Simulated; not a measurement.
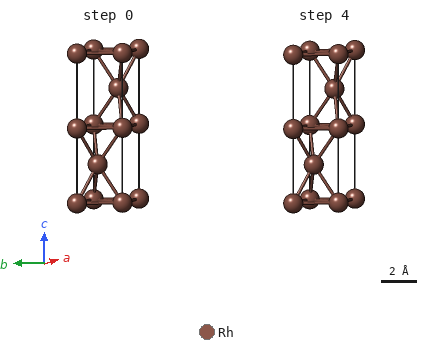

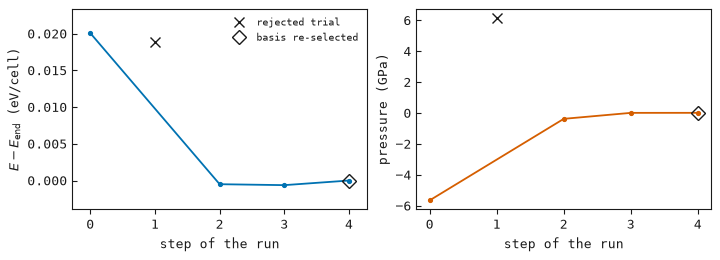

First and last geometry of a relaxation of a crystal of Rh (set up in P6_3/mmc), with the history of the run. Style: ball-and-stick. Shown: the cell of the calculation, from a free direction.

The calculation used DFT PBEsol, scalar-relativistic, plane waves, PAW.

The input:
```yaml
crystal:
  lattice:
    - [2.6917446234, 0.0, 0.0]
    - [-1.3458723117, 2.3311192244, 0.0]
    - [0.0, 0.0, 8.79807013]
  atoms:
    - { symbol: Rh, position: [0.0, 0.0, 0.0] }
    - { symbol: Rh, position: [0.33333333, 0.66666667, 0.25] }
    - { symbol: Rh, position: [0.0, 0.0, 0.5] }
    - { symbol: Rh, position: [0.66666667, 0.33333333, 0.75] }
basis:
  ecutwfc: 420
kpoints:
  mp_grid: { grid: [18, 18, 6] }
hamiltonian:
  xc: pbesol
scf:
  occupations: { method: gaussian, width: 0.1 }
output:
  forces: true
  stress: true
  eigenvalues: true
relax:
  adjacent_minimum: "off"
  f_tol: 0.005
  max_steps: 80
  cell: { stress_tol: 0.05 }
```

Launched with:
```bash
dft run input.yaml --threads 2 --pin off --max-ram 5120MiB --backend cpu --events-out ev --progress --plain --runs-dir out
```

> Read the history and describe the run.

It converged. The energy falls by 20.1 meV per cell of the calculation in 2 accepted moves (4 points after the start). All forces vanish by symmetry, so only the cell relaxes. Pressure: −5.65 GPa at the start and 0.01 GPa at the end. The line search rejected the trial step at point 1 of the run, counted from 0. At 1 point the geometry stayed and the basis and grid were re-selected for the new cell (energy shift of 0.6 meV per cell of the calculation at most each time). The atoms keep their places relative to the cell (all moves are under 0.005 Å). The drawn cell changes as follows: a = b 2.692 → 2.675 Å (−0.6 %), c 8.798 → 8.727 Å (−0.8 %); the volume changes by −2.0 %. Near-neighbour distances that change, for instance: Rh1–Rh2 2.693 → 2.673 Å, Rh1–Rh1 2.692 → 2.675 Å. The space group stays P6_3/mmc (No. 194).

| step | E − E(0), meV/atom | pressure, GPa | volume, Å³/atom | note |
| --- | --- | --- | --- | --- |
| 0 | 0.00 | -5.65 | 13.801 |  |
| 1 | -0.31 | 6.16 | 13.259 | rejected |
| 2 | -5.15 | -0.38 | 13.543 |  |
| 3 | -5.18 | 0.01 | 13.525 |  |
| 4 | -5.02 | 0.01 | 13.525 | same geometry, new basis |
